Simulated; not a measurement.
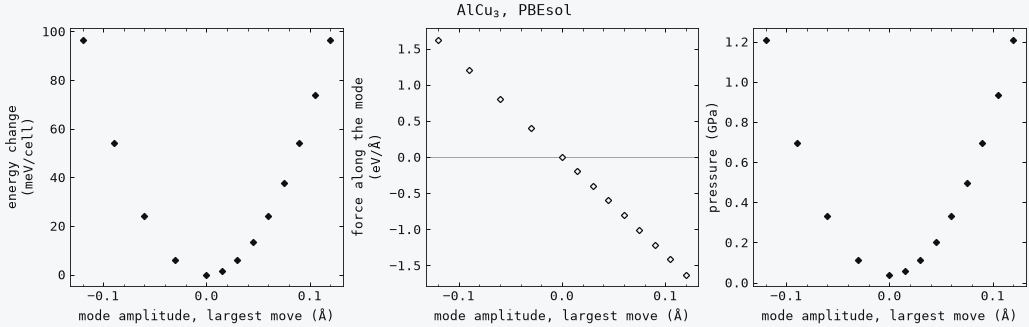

**Figure.** Energy change, force along the mode and pressure against mode amplitude for AlCu₃, space group Pm-3m (No. 221).

The points at mode amplitude −0.09, −0.03, 0.06 and 0.12 follow from computed ones by symmetry.

The energy rises on both sides of the starting structure, which is therefore a minimum along this path. The energy change is 96.7 meV/cell at mode amplitude −0.120 Å and 96.7 meV/cell at 0.120 Å; the lowest computed point is at mode amplitude 0.000 Å (0.0 meV/cell). The force along the mode falls from 1.63 eV/Å at mode amplitude −0.120 Å to −1.63 eV/Å at 0.120 Å, and changes sign near 0.000 Å. The pressure goes from 1.211 GPa at mode amplitude −0.120 Å to 1.211 GPa at 0.120 Å, not monotonically, with a low of 0.040 GPa at 0.000 Å. The harmonic force constant k (E = k x²/2 near the start) is 13.3 eV/Å².

Calculation: a normal mode of the cell frozen into a crystal at growing amplitude, by plane-wave density functional theory with PAW datasets, free energies less that of the undisturbed cell, pressure positive in compression; scalar-relativistic. Level: PBEsol, no spin polarisation.

- wave cutoff: 420 eV
- k mesh: 14×14×14
- occupations: Gaussian
- smearing width: 0.15 eV
- k shift: (0, 0, 0) (mesh steps)
- start: relaxed

Structure:
```
CELL_PARAMETERS angstrom
3.63187 0.00000 0.00000
0.00000 3.63187 0.00000
0.00000 0.00000 3.63187
ATOMIC_POSITIONS crystal
Al 0.00000 0.00000 0.00000
Cu 0.50000 0.50000 0.00000
Cu 0.50000 0.00000 0.50000
Cu 0.00000 0.50000 0.50000
```

Displacement pattern for amplitude 1 (x, y, z for each atom, in the order of the cell):
```json
{"atom": "Al1", "x": "0.66", "y": "0.00", "z": "0.00"}
{"atom": "Cu2", "x": "0.36", "y": "0.00", "z": "0.00"}
{"atom": "Cu3", "x": "0.36", "y": "0.00", "z": "0.00"}
{"atom": "Cu4", "x": "-1.00", "y": "0.00", "z": "0.00"}
```

Run times: 9 of the runs behind this (PBEsol single point; inputs of 4 atoms) needed 9.6 to 17 s of wall time each (median 12 s), on 1 to 2 threads of Intel Xeon 6975P-C (Granite Rapids) or Intel Xeon Platinum 8259CL (Skylake/Cascade Lake). Launch command of the longest: `dft run input.yaml --threads 2 --pin off --max-ram 5120MiB --backend cpu --events-out ev --progress --plain --runs-dir out`. The hosts were shared with other jobs. The program was a development build.
